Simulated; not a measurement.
Geometry relaxation of Ta$_{14}$Mo (part 3 of 3)

Ta$_{14}$Mo (defect cell, 15 atoms in the cell); DFT PBE, scalar-relativistic, plane waves, PAW, no spin polarisation; cutoff 420 eV, 4×4×4 k-mesh, Gaussian smearing of 0.1 eV. The structure derives from a Materials Project entry. It belongs to a series of runs on one base structure; here: Mo on a Ta site beside a Ta vacancy, charge +0, atoms relaxed.

Geometry of the input (Å; fractional positions):
```
6.6381  0.0000  0.0000
0.0000  6.6381  0.0000
0.0000  0.0000  6.6381
Mo 0.0000  0.0000  0.0000
Ta 0.5000  0.0000  0.0000
Ta 0.0000  0.5000  0.0000
Ta 0.0000  0.0000  0.5000
Ta 0.5000  0.5000  0.0000
Ta 0.5000  0.0000  0.5000
Ta 0.7500  0.2500  0.2500
Ta 0.0000  0.5000  0.5000
Ta 0.2500  0.7500  0.2500
Ta 0.2500  0.2500  0.7500
Ta 0.5000  0.5000  0.5000
Ta 0.7500  0.7500  0.2500
Ta 0.7500  0.2500  0.7500
Ta 0.2500  0.7500  0.7500
Ta 0.7500  0.7500  0.7500
```

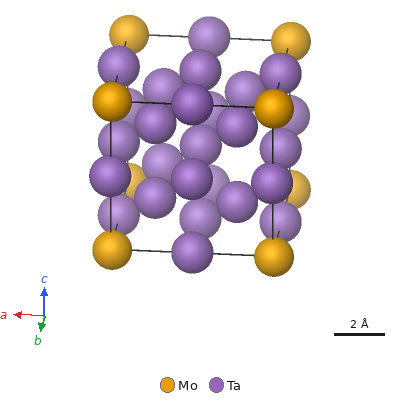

Fig. 1: The geometry at step 4 of the log (spheres-only view of the cell of the calculation, seen at an oblique angle).

The program's output, continued
```
  k-point 9: bands = ["-50.4597", "-50.3909", "-50.3620", "-50.3614", "-50.3495", "-50.3189", "-50.3180", "-50.3095", "-50.2244", "-50.2194", "-50.2168", "-49.9251", "-49.9238", "-49.9227", "-43.3324", "-17.5847", "-17.5393", "-17.5386", "-17.2374", "-17.2278", "-17.1818", "-17.1694", "-17.1616", "-17.1555", "-17.1224", "-17.1153", "-17.1084", "-17.0913", "-17.0697", "-17.0351", "-17.0123", "-16.9783", "-16.9771", "-16.9635", "-16.9521", "-16.9329", "-16.9320", "-16.9097", "-16.8647", "-16.6960", "-16.6616", "-16.6433", "-16.6147", "-16.6030", "-16.5993", "-16.5527", "-16.5312", "-16.5154", "-16.5043", "-16.4874", "-16.4799", "-16.3889", "-16.3623", "-16.3432", "-16.3189", "-16.2829", "-16.2732", "-16.2539", "-16.2504", "-16.2300", "11.3161", "12.1231", "12.2551", "12.3953", "12.8850", "13.0274", "13.2797", "14.0514", "14.3990", "14.4410", "14.5297", "14.5868", "14.6895", "14.7972", "14.8025", "14.8986", "14.9313", "15.1038", "15.2781", "15.2813", "15.4943", "15.5258", "15.5797", "15.6806", "15.7705", "15.7744", "15.7841", "15.8219", "15.9122", "15.9935", "16.0077", "16.0231", "16.0801", "16.1000", "16.1849", "16.1998", "16.2491", "16.3165", "16.3235", "16.3974", "16.5037", "16.5417", "16.9854", "17.0190", "17.0243", "18.0515", "18.1479", "18.2674", "19.7853", "19.8856", "19.9217", "19.9911", "20.1771", "20.2444", "20.2756", "20.3045", "20.5479", "20.6397"]
--- Relaxed structure (7 steps of the walk, 6 accepted, 0 SCFs on fresh bases) ---
  F+E_penalty+E_count = -144004.40208212 eV   max|allowed force component| = 1.627e-2 eV/Å
  atoms:
    - { symbol: Mo, position: [-0.007979558159738642, -0.00797955815973864, -0.00797955815973864] }
    - { symbol: Ta, position: [0.4988898881050981, 0.003783349342766627, 0.003783349342766627] }
    - { symbol: Ta, position: [0.003783349342766627, 0.4988898881050981, 0.0037833493427666264] }
    - { symbol: Ta, position: [0.0037833493427666255, 0.0037833493427666255, 0.4988898881050981] }
    - { symbol: Ta, position: [0.49947204484476115, 0.49947204484476115, 0.007311425382352031] }
    - { symbol: Ta, position: [0.49947204484476115, 0.007311425382352031, 0.49947204484476115] }
    - { symbol: Ta, position: [0.7596458189721895, 0.2452401211060544, 0.2452401211060544] }
    - { symbol: Ta, position: [0.007311425382352031, 0.49947204484476115, 0.49947204484476115] }
    - { symbol: Ta, position: [0.2452401211060544, 0.7596458189721895, 0.2452401211060544] }
    - { symbol: Ta, position: [0.2452401211060544, 0.2452401211060544, 0.7596458189721895] }
    - { symbol: Ta, position: [0.4928019136846808, 0.4928019136846808, 0.4928019136846808] }
    - { symbol: Ta, position: [0.752353956620766, 0.752353956620766, 0.24776227525434735] }
    - { symbol: Ta, position: [0.752353956620766, 0.24776227525434735, 0.752353956620766] }
    - { symbol: Ta, position: [0.24776227525434735, 0.752353956620766, 0.752353956620766] }
    - { symbol: Ta, position: [0.7498692929323745, 0.7498692929323745, 0.7498692929323745] }
```

Trajectory as extended XYZ (Å, eV, eV/Å), 7 frames, from step=1 to step=7
```
15
Lattice="6.6381 0.0000 0.0000 0.0000 6.6381 0.0000 0.0000 0.0000 6.6381" Properties=species:S:1:pos:R:3:forces:R:3 step=1 energy=-144004.29610
Mo    0.0000    0.0000    0.0000   -0.1455  -0.1455  -0.1455
Ta    3.3191    0.0000    0.0000   -0.2073   0.1080   0.1080
Ta    0.0000    3.3191    0.0000    0.1080  -0.2073   0.1080
Ta    0.0000    0.0000    3.3191    0.1080   0.1080  -0.2073
Ta    3.3191    3.3191    0.0000   -0.0118  -0.0118  -0.0004
Ta    3.3191    0.0000    3.3191   -0.0118  -0.0004  -0.0118
Ta    4.9786    1.6595    1.6595    0.3817  -0.3060  -0.3060
Ta    0.0000    3.3191    3.3191   -0.0004  -0.0118  -0.0118
Ta    1.6595    4.9786    1.6595   -0.3060   0.3817  -0.3060
Ta    1.6595    1.6595    4.9786   -0.3060  -0.3060   0.3817
Ta    3.3191    3.3191    3.3191   -0.0081  -0.0081  -0.0081
Ta    4.9786    4.9786    1.6595    0.1990   0.1990  -0.1971
Ta    4.9786    1.6595    4.9786    0.1990  -0.1971   0.1990
Ta    1.6595    4.9786    4.9786   -0.1971   0.1990   0.1990
Ta    4.9786    4.9786    4.9786    0.1983   0.1983   0.1983
15
Lattice="6.6381 0.0000 0.0000 0.0000 6.6381 0.0000 0.0000 0.0000 6.6381" Properties=species:S:1:pos:R:3:forces:R:3 step=2 energy=-144003.96653 accepted=F
Mo   -0.0572   -0.0572   -0.0572    0.0941   0.0941   0.0941
Ta    3.2386    0.0509    0.0509    0.4363   0.0305   0.0305
Ta    0.0509    3.2386    0.0509    0.0305   0.4363   0.0305
Ta    0.0509    0.0509    3.2386    0.0305   0.0305   0.4363
Ta    3.3215    3.3215    0.0011   -0.0915  -0.0915   0.1961
Ta    3.3215    0.0011    3.3215   -0.0915   0.1961  -0.0915
Ta    5.0892    1.5668    1.5668   -0.8315   0.8135   0.8135
Ta    0.0011    3.3215    3.3215    0.1961  -0.0915  -0.0915
Ta    1.5668    5.0892    1.5668    0.8135  -0.8315   0.8135
Ta    1.5668    1.5668    5.0892    0.8135   0.8135  -0.8315
Ta    3.3232    3.3232    3.3232   -0.1386  -0.1386  -0.1386
Ta    5.0320    5.0320    1.5944   -0.5309  -0.5309   0.5009
Ta    5.0320    1.5944    5.0320   -0.5309   0.5009  -0.5309
Ta    1.5944    5.0320    5.0320    0.5009  -0.5309  -0.5309
Ta    5.0376    5.0376    5.0376   -0.7009  -0.7009  -0.7009
15
Lattice="6.6381 0.0000 0.0000 0.0000 6.6381 0.0000 0.0000 0.0000 6.6381" Properties=species:S:1:pos:R:3:forces:R:3 step=3 energy=-144004.39374
Mo   -0.0489   -0.0489   -0.0489    0.0225   0.0225   0.0225
Ta    3.2937    0.0264    0.0264    0.0431   0.0156   0.0156
Ta    0.0264    3.2937    0.0264    0.0156   0.0431   0.0156
Ta    0.0264    0.0264    3.2937    0.0156   0.0156   0.0431
Ta    3.3163    3.3163    0.0153    0.0093   0.0093   0.0929
Ta    3.3163    0.0153    3.3163    0.0093   0.0929   0.0093
Ta    5.0309    1.6300    1.6300   -0.0659   0.0073   0.0073
Ta    0.0153    3.3163    3.3163    0.0929   0.0093   0.0093
Ta    1.6300    5.0309    1.6300    0.0073  -0.0659   0.0073
Ta    1.6300    1.6300    5.0309    0.0073   0.0073  -0.0659
Ta    3.3077    3.3077    3.3077   -0.0635  -0.0635  -0.0635
Ta    4.9954    4.9954    1.6470   -0.0167  -0.0167  -0.0497
Ta    4.9954    1.6470    4.9954   -0.0167  -0.0497  -0.0167
Ta    1.6470    4.9954    4.9954   -0.0497  -0.0167  -0.0167
Ta    4.9871    4.9871    4.9871   -0.0107  -0.0107  -0.0107
15
Lattice="6.6381 0.0000 0.0000 0.0000 6.6381 0.0000 0.0000 0.0000 6.6381" Properties=species:S:1:pos:R:3:forces:R:3 step=4 energy=-144004.39734
Mo   -0.0469   -0.0469   -0.0469   -0.0033  -0.0033  -0.0033
Ta    3.2962    0.0273    0.0273    0.0261   0.0022   0.0022
Ta    0.0273    3.2962    0.0273    0.0022   0.0261   0.0022
Ta    0.0273    0.0273    3.2962    0.0022   0.0022   0.0261
Ta    3.3159    3.3159    0.0226    0.0066   0.0066   0.0556
Ta    3.3159    0.0226    3.3159    0.0066   0.0556   0.0066
Ta    5.0294    1.6304    1.6304   -0.0144   0.0021   0.0021
Ta    0.0226    3.3159    3.3159    0.0556   0.0066   0.0066
Ta    1.6304    5.0294    1.6304    0.0021  -0.0144   0.0021
Ta    1.6304    1.6304    5.0294    0.0021   0.0021  -0.0144
Ta    3.3006    3.3006    3.3006   -0.0484  -0.0484  -0.0484
Ta    4.9951    4.9951    1.6451   -0.0088  -0.0088  -0.0225
Ta    4.9951    1.6451    4.9951   -0.0088  -0.0225  -0.0088
Ta    1.6451    4.9951    4.9951   -0.0225  -0.0088  -0.0088
Ta    4.9850    4.9850    4.9850    0.0028   0.0028   0.0028
15
Lattice="6.6381 0.0000 0.0000 0.0000 6.6381 0.0000 0.0000 0.0000 6.6381" Properties=species:S:1:pos:R:3:forces:R:3 step=5 energy=-144004.40143
Mo   -0.0556   -0.0556   -0.0556   -0.0004  -0.0004  -0.0004
Ta    3.3102    0.0279    0.0279    0.0037  -0.0190  -0.0190
Ta    0.0279    3.3102    0.0279   -0.0190   0.0037  -0.0190
Ta    0.0279    0.0279    3.3102   -0.0190  -0.0190   0.0037
Ta    3.3153    3.3153    0.0481    0.0025   0.0025  -0.0054
Ta    3.3153    0.0481    3.3153    0.0025  -0.0054   0.0025
Ta    5.0412    1.6287    1.6287    0.0276  -0.0150  -0.0150
Ta    0.0481    3.3153    3.3153   -0.0054   0.0025   0.0025
Ta    1.6287    5.0412    1.6287   -0.0150   0.0276  -0.0150
Ta    1.6287    1.6287    5.0412   -0.0150  -0.0150   0.0276
Ta    3.2725    3.2725    3.2725   -0.0033  -0.0033  -0.0033
Ta    4.9941    4.9941    1.6485    0.0064   0.0064  -0.0221
Ta    4.9941    1.6485    4.9941    0.0064  -0.0221   0.0064
Ta    1.6485    4.9941    4.9941   -0.0221   0.0064   0.0064
Ta    4.9723    4.9723    4.9723    0.0499   0.0499   0.0499
15
Lattice="6.6381 0.0000 0.0000 0.0000 6.6381 0.0000 0.0000 0.0000 6.6381" Properties=species:S:1:pos:R:3:forces:R:3 step=6 energy=-144004.40208
Mo   -0.0530   -0.0530   -0.0530   -0.0156  -0.0156  -0.0156
Ta    3.3117    0.0251    0.0251   -0.0036  -0.0038  -0.0038
Ta    0.0251    3.3117    0.0251   -0.0038  -0.0036  -0.0038
Ta    0.0251    0.0251    3.3117   -0.0038  -0.0038  -0.0036
Ta    3.3156    3.3156    0.0485    0.0004   0.0004  -0.0083
Ta    3.3156    0.0485    3.3156    0.0004  -0.0083   0.0004
Ta    5.0426    1.6279    1.6279    0.0094   0.0025   0.0025
Ta    0.0485    3.3156    3.3156   -0.0083   0.0004   0.0004
Ta    1.6279    5.0426    1.6279    0.0025   0.0094   0.0025
Ta    1.6279    1.6279    5.0426    0.0025   0.0025   0.0094
Ta    3.2713    3.2713    3.2713    0.0024   0.0024   0.0024
Ta    4.9942    4.9942    1.6447    0.0011   0.0011   0.0163
Ta    4.9942    1.6447    4.9942    0.0011   0.0163   0.0011
Ta    1.6447    4.9942    4.9942    0.0163   0.0011   0.0011
Ta    4.9777    4.9777    4.9777   -0.0012  -0.0012  -0.0012
15
Lattice="6.6381 0.0000 0.0000 0.0000 6.6381 0.0000 0.0000 0.0000 6.6381" Properties=species:S:1:pos:R:3:forces:R:3 step=7 energy=-144004.40208
Mo   -0.0530   -0.0530   -0.0530   -0.0156  -0.0156  -0.0156
Ta    3.3117    0.0251    0.0251   -0.0036  -0.0038  -0.0038
Ta    0.0251    3.3117    0.0251   -0.0038  -0.0036  -0.0038
Ta    0.0251    0.0251    3.3117   -0.0038  -0.0038  -0.0036
Ta    3.3156    3.3156    0.0485    0.0004   0.0004  -0.0082
Ta    3.3156    0.0485    3.3156    0.0004  -0.0082   0.0004
Ta    5.0426    1.6279    1.6279    0.0094   0.0025   0.0025
Ta    0.0485    3.3156    3.3156   -0.0082   0.0004   0.0004
Ta    1.6279    5.0426    1.6279    0.0025   0.0094   0.0025
Ta    1.6279    1.6279    5.0426    0.0025   0.0025   0.0094
Ta    3.2713    3.2713    3.2713    0.0024   0.0024   0.0024
Ta    4.9942    4.9942    1.6447    0.0011   0.0011   0.0163
Ta    4.9942    1.6447    4.9942    0.0011   0.0163   0.0011
Ta    1.6447    4.9942    4.9942    0.0163   0.0011   0.0011
Ta    4.9777    4.9777    4.9777   -0.0012  -0.0012  -0.0012
```

Summary

| quantity | value |
| --- | --- |
| outcome | converged |
| electrons treated | 196 |
| free energy | −144004.4021 eV |
| Fermi energy | 16.987 eV |
| gap on the k-point mesh | none (metallic) |
| final volume | 292.51 Å³ |
| largest force (length of the vector) at the end | 0.027 eV/Å |
| hardware | 4 threads of Arm Neoverse V2, 24 GiB of memory available, shared host |
| wall time | 86 s (CPU time 5.7 min) |
| peak memory | 1 GiB |

Remarks

Spin–orbit coupling is left out, which matters for Ta.
